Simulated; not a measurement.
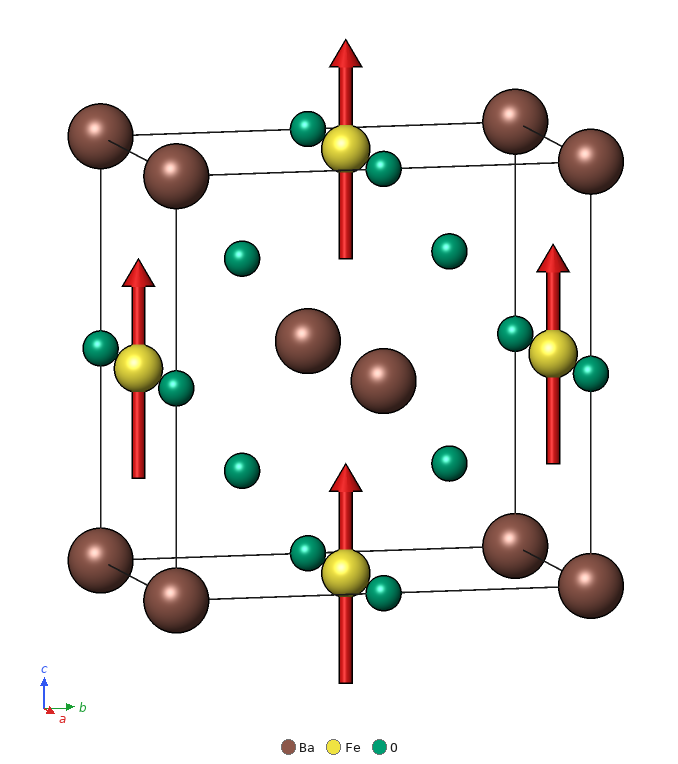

An orthographic spheres-only view of the structure, slightly off an axis. Lines trace the edges of the cell (the run's own, in a reduced setting). Arrows are the site magnetic moments above 0.25 μB (those induced on non-metal atoms are left out); longer means larger, and red and blue are up and down (without spin-orbit coupling the axis itself is arbitrary).

This is the lowest state found for BaFeO₃. The calculation used an electronic-structure code, DFT, PAW plane waves, r2SCAN, with a 500 eV plane-wave basis, k-points about 0.28 Å⁻¹ apart, Fermi-Dirac smearing of 0.1 eV, collinear spins.

Question: Classify the order and state the moments.

Answer: Ferromagnetic (within this cell). Site moments: 2 Fe +3.4 μB. The net spin moment of the whole cell is 8.0 μB, including what lies between the atoms and on sites without an arrow.

Shown is a structure as deposited in the Crystallography Open Database, scaled to 98.7 % of the listed volume, as it stood before any relaxation. It was run through an electronic-structure code as a DFT input.

At this level of theory the cell isn't at rest (stretched, at -7 GPa), so its distances can differ from those at equilibrium, the more so the softer the solid, and its magnetic state may change on relaxation.

The run behind this (10 atoms in its input) took 1.7 min of wall time on 2 threads (processor not recorded). The program was a development build.
